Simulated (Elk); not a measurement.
Given this structure:

```
CELL_PARAMETERS angstrom
6.00804 0.00000 0.00000
0.00000 6.00804 0.00000
0.00000 0.00000 6.00804
ATOMIC_POSITIONS crystal
Pb 0.00000 0.00000 0.00000
S 0.50000 0.00000 0.00000
Pb 0.00000 0.50000 0.50000
S 0.50000 0.50000 0.50000
Pb 0.50000 0.00000 0.50000
S 0.00000 0.00000 0.50000
Pb 0.50000 0.50000 0.00000
S 0.00000 0.50000 0.00000
```

Question: What crystal do these data define?

Answer: Its composition is PbS. Space group: Fm-3m (No. 225). Lattice: face-centred cubic. The arrangement is known as rock salt (NaCl type). It has 8 atoms to the cell (4 Pb, 4 S). The polyhedra are PbS6 octahedra; they share corners and edges. Pb bonds to six S in an octahedral arrangement at 3.00 Å. The S atoms are each bonded to six Pb in an octahedral arrangement at 3.00 Å. The bonds build a three-dimensional framework.

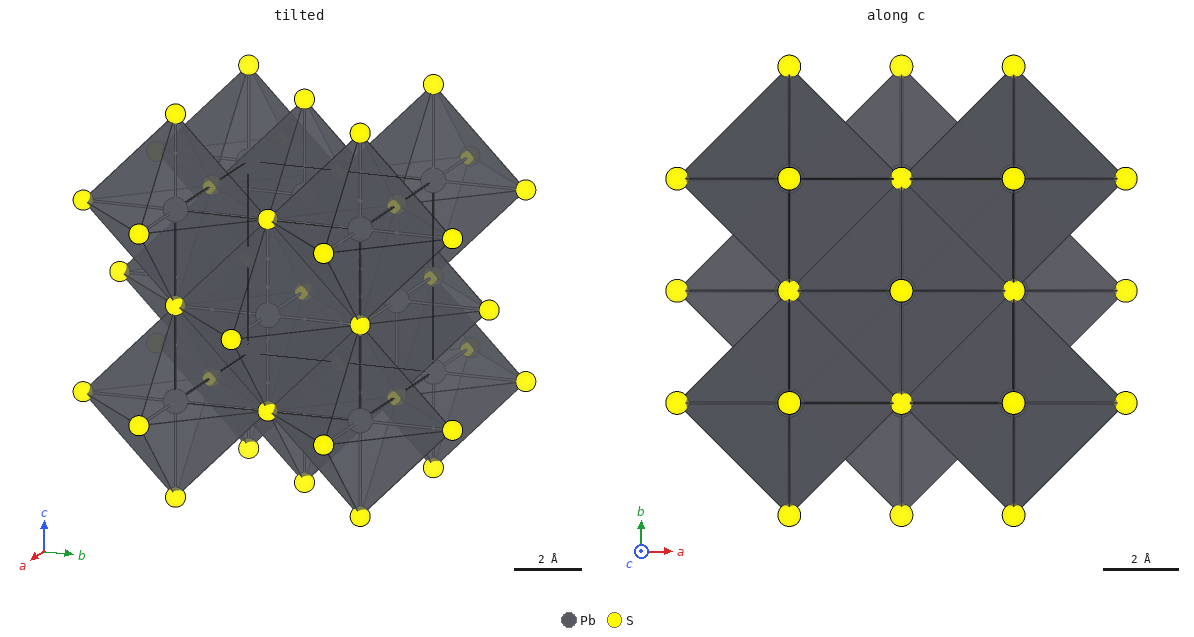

Drawn in the polyhedral manner and seen slightly off an axis and along the c axis. The conventional unit cell is outlined; an atom on or near a face, edge or corner is repeated at each equivalent position. Some atoms of the next cells are drawn as well. Colours: lead dark grey, sulfur yellow.

The model was built from a structure as deposited in the Crystallography Open Database. The cell was then strained or its atoms displaced on purpose. It was run through Elk as a DFT input.

Run time: the Elk run behind this (2 atoms in its input) took 33 s on one thread (processor not recorded). Launch command: `OMP_NUM_THREADS=1 elk`.
